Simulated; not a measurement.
AlGa14O24 (charge −3): nudged elastic band (part 1 of 4)

AlGa14O24 (defect cell, 39 atoms in the cell, total charge −3), computed with DFT PBE, scalar-relativistic, plane waves, PAW, no spin polarisation.

The structure derives from an entry of the Crystallography Open Database.

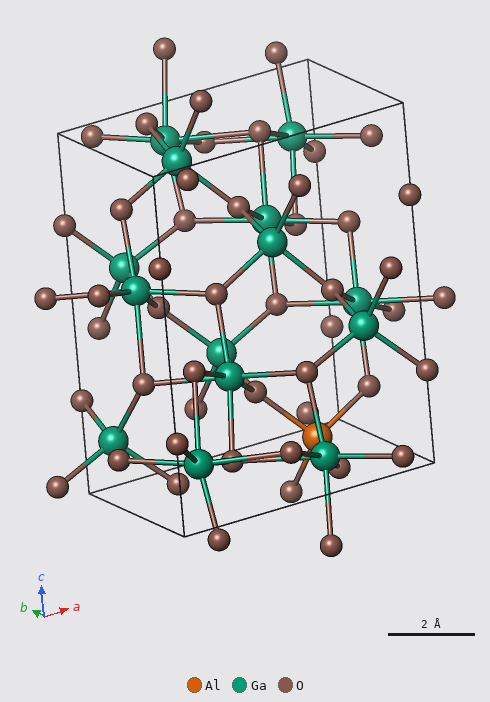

Fig. 1: The input geometry (ball-and-stick view of the cell of the calculation, seen slightly off an axis; bonded neighbours outside the cell are drawn too).

## Summary

| quantity | value |
| --- | --- |
| outcome | converged |
| highest image above the start | 1.091 eV |
| highest image above the end | 1.075 eV |
| electrons treated | 332 |
| hardware | 4 threads of Arm Neoverse V1, 24 GiB of memory available, shared host |
| wall time | 45 min (CPU time 2 h) |
| peak memory | 3.3 GiB |

## Notes

The order of the saddle point was not checked.

## Input file
```yaml
crystal:
  lattice:
    - [4.8247076588, -1.5417565229, 5.7191861559]
    - [6.2274305686, 4.6252695686, 0.0114918247]
    - [-1.4027229099, 6.1670260915, 5.7076943312]
  atoms:
    - { symbol: Al, position: [0.7155903584, 0.4578025164, 0.0750298368] }
    - { symbol: Ga, position: [0.4621507215, 0.714725997, 0.3296729683] }
    - { symbol: Ga, position: [0.2016636575, 0.9670334937, 0.5893967187] }
    - { symbol: Ga, position: [0.0385010275, 0.7924671853, 0.1624983081] }
    - { symbol: Ga, position: [0.2884661359, 0.5324228828, 0.9204476423] }
    - { symbol: Ga, position: [0.7840779072, 0.0363691779, 0.421000675] }
    - { symbol: Ga, position: [0.5432905069, 0.280817028, 0.6731271062] }
    - { symbol: Ga, position: [0.9039068708, 0.4190689655, 0.415648969] }
    - { symbol: Ga, position: [0.1435876573, 0.175737465, 0.1512196832] }
    - { symbol: Ga, position: [0.6622204385, 0.6586024215, 0.6646837715] }
    - { symbol: Ga, position: [0.3921796963, 0.9294702638, 0.9081934206] }
    - { symbol: Ga, position: [0.8540313013, 0.8355742721, 0.8356395955] }
    - { symbol: Ga, position: [0.0983869434, 0.5717922737, 0.5941731318] }
    - { symbol: Ga, position: [0.6059486371, 0.0840378042, 0.0890602831] }
    - { symbol: Ga, position: [0.3506650381, 0.336787836, 0.3326199701] }
    - { symbol: O, position: [0.4278032127, 0.8927477328, 0.6827892058] }
    - { symbol: O, position: [0.6727533833, 0.6536124082, 0.42860268] }
    - { symbol: O, position: [0.1873022804, 0.1498758669, 0.935142392] }
    - { symbol: O, position: [0.9138442519, 0.4003737272, 0.1825179692] }
    - { symbol: O, position: [0.3325469385, 0.3516021766, 0.5633572101] }
    - { symbol: O, position: [0.5669669224, 0.0946066319, 0.3293064656] }
    - { symbol: O, position: [0.0766559634, 0.5914483891, 0.8216656518] }
    - { symbol: O, position: [0.8234168746, 0.8433009616, 0.0732395296] }
    - { symbol: O, position: [0.6723435963, 0.6747417841, 0.9061047261] }
    - { symbol: O, position: [0.9097478917, 0.451669006, 0.6334154234] }
    - { symbol: O, position: [0.4215858775, 0.9341926897, 0.1558707001] }
    - { symbol: O, position: [0.1608293394, 0.1859091059, 0.4032662454] }
    - { symbol: O, position: [0.0962420443, 0.5676515632, 0.3353787984] }
    - { symbol: O, position: [0.3274429169, 0.3218979504, 0.1040544884] }
    - { symbol: O, position: [0.8330084042, 0.8207022193, 0.5973749839] }
    - { symbol: O, position: [0.5907880768, 0.060836038, 0.8467489154] }
    - { symbol: O, position: [0.7486863618, 0.2459150915, 0.5021184848] }
    - { symbol: O, position: [0.0004982386, 0.9914809808, 0.2588349792] }
    - { symbol: O, position: [0.4989506125, 0.4926639044, 0.7536116071] }
    - { symbol: O, position: [0.2571736201, 0.7393668312, 0.0050174778] }
    - { symbol: O, position: [0.9947148285, -0.0022558275, 0.7456264688] }
    - { symbol: O, position: [0.2467567269, 0.7551616138, 0.4947812147] }
    - { symbol: O, position: [0.7222459979, 0.2658828899, 1.0119965383] }
    - { symbol: O, position: [0.5082320074, 0.5088765491, 0.2368391801] }
total_charge: -3
basis:
  ecutwfc: 420
  xc_grid: 2
kpoints:
  mp_grid: { grid: [2, 2, 2], shift: [0.5, 0.5, 0.5] }
hamiltonian:
  xc: pbe
scf:
  occupations: { method: gaussian, width: 0.02 }
output:
  forces: true
neb:
  images: 5
  f_tol: 0.05
  max_iterations: 70
  order_check: false
  final_atoms:
    - { symbol: Al, position: [0.9550069828, 0.2158321888, -0.163738543] }
    - { symbol: Ga, position: [0.4678445843, 0.7050864853, 0.3222482943] }
    - { symbol: Ga, position: [0.2087952675, 0.9653237534, 0.5828427329] }
    - { symbol: Ga, position: [0.0342053094, 0.7821537581, 0.1718875434] }
    - { symbol: Ga, position: [0.2919776914, 0.5335647095, 0.9244713221] }
    - { symbol: Ga, position: [0.7875953501, 0.0406944558, 0.4133684489] }
    - { symbol: Ga, position: [0.5371609386, 0.288326481, 0.6708397595] }
    - { symbol: Ga, position: [0.9003945244, 0.4196950769, 0.4006624281] }
    - { symbol: Ga, position: [0.1430841084, 0.1777019102, 0.151833411] }
    - { symbol: Ga, position: [0.6556778632, 0.6663737313, 0.6699018703] }
    - { symbol: Ga, position: [0.4085321924, 0.9128621273, 0.9115959742] }
    - { symbol: Ga, position: [0.8454803791, 0.8254991969, 0.8457417283] }
    - { symbol: Ga, position: [0.098333555, 0.5844957404, 0.5874266505] }
    - { symbol: Ga, position: [0.6045718895, 0.0917333027, 0.0830906589] }
    - { symbol: Ga, position: [0.3544145138, 0.3320888785, 0.3410794824] }
    - { symbol: O, position: [0.4223207709, 0.9031528764, 0.678098148] }
    - { symbol: O, position: [0.6738375052, 0.644933908, 0.4372395865] }
    - { symbol: O, position: [0.1696845298, 0.1463423917, 0.9262013438] }
    - { symbol: O, position: [0.9412512003, 0.3983651768, 0.1834264528] }
    - { symbol: O, position: [0.3207893093, 0.3477402084, 0.5778029838] }
    - { symbol: O, position: [0.5735139246, 0.0919094198, 0.3220518473] }
    - { symbol: O, position: [0.0804349575, 0.6059313224, 0.8158978093] }
    - { symbol: O, position: [0.8209793643, 0.8399365702, 0.0752793111] }
    - { symbol: O, position: [0.6570652069, 0.7037151179, 0.88565227] }
    - { symbol: O, position: [0.9157477598, 0.4291167545, 0.6629673591] }
    - { symbol: O, position: [0.4133918285, 0.9360609009, 0.1498255685] }
    - { symbol: O, position: [0.1699337586, 0.1855031495, 0.4092976042] }
    - { symbol: O, position: [0.0795629233, 0.5705437739, 0.355631698] }
    - { symbol: O, position: [0.341331568, 0.3111050333, 0.0947343508] }
    - { symbol: O, position: [0.8449641785, 0.8176655801, 0.5883181658] }
    - { symbol: O, position: [0.5815647185, 0.0719612831, 0.8457475029] }
    - { symbol: O, position: [0.7525049779, 0.2404182757, 0.5081031522] }
    - { symbol: O, position: [0.005521048, 0.9892138102, 0.2550159486] }
    - { symbol: O, position: [0.4978610646, 0.4975077125, 0.753564354] }
    - { symbol: O, position: [0.2459493958, 0.7451962668, 0.0055417852] }
    - { symbol: O, position: [0.9946341746, 0.0134483609, 0.7487281684] }
    - { symbol: O, position: [0.2502860226, 0.759619721, 0.4926688748] }
    - { symbol: O, position: [0.7561168585, 0.239515813, 0.9841804469] }
    - { symbol: O, position: [0.4828810698, 0.504634644, 0.2508469226] }
```

Command:
```bash
dft run input.yaml --threads 4 --pin off --max-ram 10240MiB --backend cpu --events-out ev --progress --plain --runs-dir out
```

## Output
```
Warning: neb: disabling space-group detection — the band's intermediate images generally break the endpoint symmetry, so no spatial operation reduces the k-mesh or symmetrises the density, except that a semilocal band can use its path's symmetry ahead of convergence; time reversal is kept, so that k and −k are solved as one point where they differ and the mesh holds both, and exact exchange and, on two spinor components, a DFT+U term hold to it where the run has them: on two components no moment then forms, and a state that bears one, which a typed moment (crystal.atoms[].spin; refused beside efield: under a hybrid functional) reaches, can lie lower, under hf by electronvolts; crystal.symmetry.detect: false (a key that needs symmetry detection or time reversal refuses this as the deck is read) with time_reversal: false beside it drops time reversal too
Engine: dft, aarch64-unknown-linux-gnu
Pseudopotentials: kind: paw
Pseudopotential: Al, paw, valence charge 3, recommended cutoff 420 eV (normal), Al.paw
Pseudopotential: Ga, paw, valence charge 13, recommended cutoff 420 eV (normal), Ga.paw
Pseudopotential: O, paw, valence charge 6, recommended cutoff 420 eV (normal), O.paw
Functional definition: PBE
  parameter kappa = 0.804
  parameter beta = 0.06672455060314922
  exchange = pbe_x(kappa = kappa, mu = beta*pi^2/3)
  correlation = pbe_c(beta = beta)
parallel-image band execution: 4 concurrent image workers
NEB image 0
Crystal: 39 atoms, lattice volume = 438.604 Å³
Basis set: ecut = 420 eV, 8575 PW (Γ), exchange–correlation on 108×108×120 points (8 copies of the dense FFT grid, shifted against one another)
Bands: 205, of which v1, the nominal top of the filled ones, is band 166 counted from 1 (165 counted from 0)
Symmetry: 1 space group operations
k-points: 4 of 8 (time reversal used)
Non-local potential: Al, projectors of the file, l = 0: 2, l = 1: 2, l = 2: 1
Non-local potential: Ga, projectors of the file, l = 0: 2, l = 1: 2, l = 2: 3, l = 3: 1
Non-local potential: O, projectors of the file, l = 0: 2, l = 1: 2, l = 2: 1
PAW form: soft (Blöchl's): semilocal exchange-correlation on the pseudo side does not see the compensation charge
PAW one-centre angular grid: Al, 110 points (default); XC on 64 Gauss nodes
PAW one-centre angular grid: Ga, 590 points (default); XC on 64 Gauss nodes
PAW one-centre angular grid: O, 110 points (default); XC on 64 Gauss nodes
Initial density: superposition of atomic densities (neutral atoms scaled as one to the charged cell's electrons: chi_scale 0, normalization atom), corrected by the library's trained network
Initial wavefunctions: pseudopotential atomic-orbital guess
Functional: x = pbe(κ = 0.804, μ = 0.2195149727645171), c = pbe(β = 0.06672455060314922)
SCF iter   1: F=—  HF=-67106.049018 eV  |F-HF|=—  |Δ(HF+E_count)|=         —  Δρ=3.71e-2  dr2=4.69e0  ethr=1.77e-3  ⟨swp⟩=6.0  Hψ=2976  notcnv=0  defer=23
preconditioner: auto → Resta (q_TF=auto, 2.605 Å⁻¹)  ε∞=4.7  [insulator: Δε(μ)=3.048 eV  Ē_g=16.703 eV  σ=0.020 eV  W_gap=1.00  n_scr=128 (ndim 8)  ℏωp=32.3 eV  f_vac=0.041  D(μ)=0.00/eV (n_scr^D=0)  ε∞_Penn≈4.7]
SCF iter   2: F=—  HF=-67104.504138 eV  |F-HF|=—  |Δ(HF+E_count)|=    1.54e0  Δρ=1.31e-2  dr2=7.43e-1  ethr=1.41e-3  ⟨swp⟩=2.0  Hψ=1535  notcnv=0  defer=133
SCF iter   3: F=—  HF=-67104.169454 eV  |F-HF|=—  |Δ(HF+E_count)|=   3.35e-1  Δρ=5.86e-3  dr2=2.63e-1  ethr=2.24e-4  ⟨swp⟩=2.0  Hψ=1290  notcnv=0  defer=133
SCF iter   4: F=—  HF=-67104.094610 eV  |F-HF|=—  |Δ(HF+E_count)|=   7.48e-2  Δρ=2.10e-3  dr2=2.18e-2  ethr=7.92e-5  ⟨swp⟩=2.2  Hψ=1287  notcnv=0  defer=133
SCF iter   5: F=—  HF=-67104.098969 eV  |F-HF|=—  |Δ(HF+E_count)|=   4.36e-3  Δρ=1.79e-3  dr2=1.10e-2  ethr=6.58e-6  ⟨swp⟩=2.0  Hψ=1551  notcnv=0  defer=133
SCF iter   6: F=—  HF=-67104.096898 eV  |F-HF|=—  |Δ(HF+E_count)|=   2.07e-3  Δρ=4.03e-4  dr2=7.05e-4  ethr=3.31e-6  ⟨swp⟩=2.0  Hψ=1294  notcnv=0  defer=133
SCF iter   7: F=—  HF=-67104.097010 eV  |F-HF|=—  |Δ(HF+E_count)|=   1.11e-4  Δρ=1.96e-4  dr2=2.02e-4  ethr=2.12e-7  ⟨swp⟩=2.0  Hψ=1334  notcnv=0  defer=133
SCF iter   8: F=—  HF=-67104.097087 eV  |F-HF|=—  |Δ(HF+E_count)|=   7.69e-5  Δρ=6.56e-5  dr2=2.31e-5  ethr=6.09e-8  ⟨swp⟩=2.0  Hψ=1267  notcnv=0  defer=133
SCF iter   9: F=—  HF=-67104.097579 eV  |F-HF|=—  |Δ(HF+E_count)|=   4.93e-4  Δρ=4.41e-5  dr2=7.33e-6  ethr=6.96e-9  ⟨swp⟩=2.0  Hψ=1324  notcnv=0  defer=133
SCF iter  10: F=—  HF=-67104.097579 eV  |F-HF|=—  |Δ(HF+E_count)|=   3.32e-7  Δρ=8.52e-6  dr2=3.71e-7  ethr=2.21e-9  ⟨swp⟩=2.0  Hψ=1295  notcnv=0  defer=133
SCF iter  11: F=—  HF=-67104.097580 eV  |F-HF|=—  |Δ(HF+E_count)|=   4.79e-7  Δρ=7.07e-6  dr2=1.87e-7  ethr=3.01e-11  ⟨swp⟩=4.0  Hψ=2748  notcnv=0
SCF iter  12: F=-67104.097580 eV  HF=-67104.097580 eV  |F-HF|=3.35e-9  |Δ(HF+E_count)|=   2.01e-8  Δρ=1.22e-6  dr2=7.69e-9  ethr=3.01e-11  ⟨swp⟩=4.0  Hψ=2744  notcnv=0
SCF 1 converged in 12 iterations: F = -67104.097580 eV  dr2 = 7.69e-9
  greatest PAW one-centre occupation: 0.998 electrons in one spin orbital (limit 2), on the Ga atom at site 9 (counted from 0), in its partial waves of l = 2
NSCF: frozen V_eff on 4 k-points
NEB image 6
SCF iter   1: F=—  HF=-67106.026473 eV  |F-HF|=—  |Δ(HF+E_count)|=         —  Δρ=3.71e-2  dr2=4.66e0  ethr=1.77e-3  ⟨swp⟩=6.0  Hψ=3047  notcnv=0  defer=5
preconditioner: auto → Resta (q_TF=auto, 2.605 Å⁻¹)  ε∞=4.7  [insulator: Δε(μ)=3.058 eV  Ē_g=16.706 eV  σ=0.020 eV  W_gap=1.00  n_scr=128 (ndim 8)  ℏωp=32.3 eV  f_vac=0.041  D(μ)=0.00/eV (n_scr^D=0)  ε∞_Penn≈4.7]
SCF iter   2: F=—  HF=-67104.487226 eV  |F-HF|=—  |Δ(HF+E_count)|=    1.54e0  Δρ=1.31e-2  dr2=7.40e-1  ethr=1.40e-3  ⟨swp⟩=2.0  Hψ=1535  notcnv=0  defer=133
SCF iter   3: F=—  HF=-67104.153228 eV  |F-HF|=—  |Δ(HF+E_count)|=   3.34e-1  Δρ=5.86e-3  dr2=2.63e-1  ethr=2.23e-4  ⟨swp⟩=2.0  Hψ=1290  notcnv=0  defer=133
SCF iter   4: F=—  HF=-67104.078461 eV  |F-HF|=—  |Δ(HF+E_count)|=   7.48e-2  Δρ=2.10e-3  dr2=2.21e-2  ethr=7.91e-5  ⟨swp⟩=2.2  Hψ=1287  notcnv=0  defer=133
SCF iter   5: F=—  HF=-67104.082689 eV  |F-HF|=—  |Δ(HF+E_count)|=   4.23e-3  Δρ=1.80e-3  dr2=1.11e-2  ethr=6.66e-6  ⟨swp⟩=2.0  Hψ=1551  notcnv=0  defer=133
SCF iter   6: F=—  HF=-67104.080614 eV  |F-HF|=—  |Δ(HF+E_count)|=   2.07e-3  Δρ=4.03e-4  dr2=7.07e-4  ethr=3.34e-6  ⟨swp⟩=2.0  Hψ=1294  notcnv=0  defer=133
SCF iter   7: F=—  HF=-67104.080726 eV  |F-HF|=—  |Δ(HF+E_count)|=   1.12e-4  Δρ=1.96e-4  dr2=2.02e-4  ethr=2.13e-7  ⟨swp⟩=2.0  Hψ=1335  notcnv=0  defer=133
SCF iter   8: F=—  HF=-67104.080794 eV  |F-HF|=—  |Δ(HF+E_count)|=   6.74e-5  Δρ=6.66e-5  dr2=2.31e-5  ethr=6.08e-8  ⟨swp⟩=2.0  Hψ=1267  notcnv=0  defer=133
SCF iter   9: F=—  HF=-67104.081279 eV  |F-HF|=—  |Δ(HF+E_count)|=   4.86e-4  Δρ=4.48e-5  dr2=7.53e-6  ethr=6.96e-9  ⟨swp⟩=2.0  Hψ=1321  notcnv=0  defer=133
SCF iter  10: F=—  HF=-67104.081279 eV  |F-HF|=—  |Δ(HF+E_count)|=   2.86e-7  Δρ=8.70e-6  dr2=3.85e-7  ethr=2.27e-9  ⟨swp⟩=2.0  Hψ=1271  notcnv=0  defer=133
SCF iter  11: F=—  HF=-67104.081280 eV  |F-HF|=—  |Δ(HF+E_count)|=   4.95e-7  Δρ=7.33e-6  dr2=2.01e-7  ethr=3.01e-11  ⟨swp⟩=4.0  Hψ=2748  notcnv=0
SCF iter  12: F=-67104.081280 eV  HF=-67104.081280 eV  |F-HF|=3.00e-9  |Δ(HF+E_count)|=   2.27e-8  Δρ=1.24e-6  dr2=8.18e-9  ethr=3.01e-11  ⟨swp⟩=2.0  Hψ=2771  notcnv=0
SCF 2 converged in 12 iterations: F = -67104.081280 eV  dr2 = 8.18e-9
[... from here on the iterations of each SCF are left out, up to the last one ...]
NSCF: frozen V_eff on 4 k-points
NEB end point (image 0): max|allowed force component| = 3.050e-3 eV/Å (the criterion of neb.relax_end_points is 1.000e-2)
NEB end point (image 6): max|allowed force component| = 7.329e-3 eV/Å (the criterion of neb.relax_end_points is 1.000e-2)
NEB image 1
preconditioner: auto → Resta (q_TF=auto, 2.605 Å⁻¹)  ε∞=4.8  [insulator: Δε(μ)=2.919 eV  Ē_g=16.636 eV  σ=0.020 eV  W_gap=1.00  n_scr=128 (ndim 8)  ℏωp=32.3 eV  f_vac=0.037  D(μ)=0.00/eV (n_scr^D=0)  ε∞_Penn≈4.8]
SCF 3 converged in 12 iterations: F = -67101.106550 eV  dr2 = 6.77e-9
NEB image 2
preconditioner: auto → Resta (q_TF=auto, 2.605 Å⁻¹)  ε∞=4.8  [insulator: Δε(μ)=2.653 eV  Ē_g=16.548 eV  σ=0.020 eV  W_gap=1.00  n_scr=128 (ndim 8)  ℏωp=32.3 eV  f_vac=0.033  D(μ)=0.00/eV (n_scr^D=0)  ε∞_Penn≈4.8]
SCF 4 converged in 12 iterations: F = -67091.274317 eV  dr2 = 1.41e-8
NEB image 3
preconditioner: auto → Resta (q_TF=auto, 2.605 Å⁻¹)  ε∞=4.8  [insulator: Δε(μ)=2.516 eV  Ē_g=16.512 eV  σ=0.020 eV  W_gap=1.00  n_scr=128 (ndim 8)  ℏωp=32.3 eV  f_vac=0.031  D(μ)=0.00/eV (n_scr^D=0)  ε∞_Penn≈4.8]
SCF 5 converged in 12 iterations: F = -67083.394086 eV  dr2 = 2.22e-8
NEB image 4
preconditioner: auto → Resta (q_TF=auto, 2.605 Å⁻¹)  ε∞=4.8  [insulator: Δε(μ)=2.686 eV  Ē_g=16.550 eV  σ=0.020 eV  W_gap=1.00  n_scr=128 (ndim 8)  ℏωp=32.3 eV  f_vac=0.032  D(μ)=0.00/eV (n_scr^D=0)  ε∞_Penn≈4.8]
SCF 6 converged in 12 iterations: F = -67091.036687 eV  dr2 = 1.23e-8
NEB image 5
preconditioner: auto → Resta (q_TF=auto, 2.605 Å⁻¹)  ε∞=4.8  [insulator: Δε(μ)=2.953 eV  Ē_g=16.641 eV  σ=0.020 eV  W_gap=1.00  n_scr=128 (ndim 8)  ℏωp=32.3 eV  f_vac=0.037  D(μ)=0.00/eV (n_scr^D=0)  ε∞_Penn≈4.8]
SCF 7 converged in 12 iterations: F = -67101.023108 eV  dr2 = 7.01e-9
NEB iter   1: max|band force component| = 1.031e2 eV/Å  barrier→ = 20.7035 eV  barrier← = 20.6872 eV  Δτ_max = 0.2000 Å  (84 SCF iters)
NEB image 1
Initial density: handed on by an earlier stage of this run
Initial wavefunctions: those handed on with the density
preconditioner: auto → Resta (q_TF=auto, 2.605 Å⁻¹)  ε∞=4.5  [insulator: Δε(μ)=2.333 eV  Ē_g=17.296 eV  σ=0.020 eV  W_gap=1.00  n_scr=128 (ndim 8)  ℏωp=32.3 eV  f_vac=0.029  D(μ)=0.00/eV (n_scr^D=0)  ε∞_Penn≈4.5]
SCF 8 converged in 10 iterations: F = -67102.699552 eV  dr2 = 4.31e-8
NEB image 2
preconditioner: auto → Resta (q_TF=auto, 2.605 Å⁻¹)  ε∞=4.5  [insulator: Δε(μ)=2.224 eV  Ē_g=17.240 eV  σ=0.020 eV  W_gap=1.00  n_scr=128 (ndim 8)  ℏωp=32.3 eV  f_vac=0.027  D(μ)=0.00/eV (n_scr^D=0)  ε∞_Penn≈4.5]
SCF 9 converged in 11 iterations: F = -67100.536351 eV  dr2 = 2.61e-8
NEB image 3
preconditioner: auto → Resta (q_TF=auto, 2.605 Å⁻¹)  ε∞=4.5  [insulator: Δε(μ)=2.154 eV  Ē_g=17.230 eV  σ=0.020 eV  W_gap=1.00  n_scr=128 (ndim 8)  ℏωp=32.3 eV  f_vac=0.027  D(μ)=0.00/eV (n_scr^D=0)  ε∞_Penn≈4.5]
SCF 10 converged in 11 iterations: F = -67099.701879 eV  dr2 = 3.19e-8
NEB image 4
preconditioner: auto → Resta (q_TF=auto, 2.605 Å⁻¹)  ε∞=4.5  [insulator: Δε(μ)=2.266 eV  Ē_g=17.243 eV  σ=0.020 eV  W_gap=1.00  n_scr=128 (ndim 8)  ℏωp=32.3 eV  f_vac=0.027  D(μ)=0.00/eV (n_scr^D=0)  ε∞_Penn≈4.5]
SCF 11 converged in 11 iterations: F = -67100.529961 eV  dr2 = 2.92e-8
```
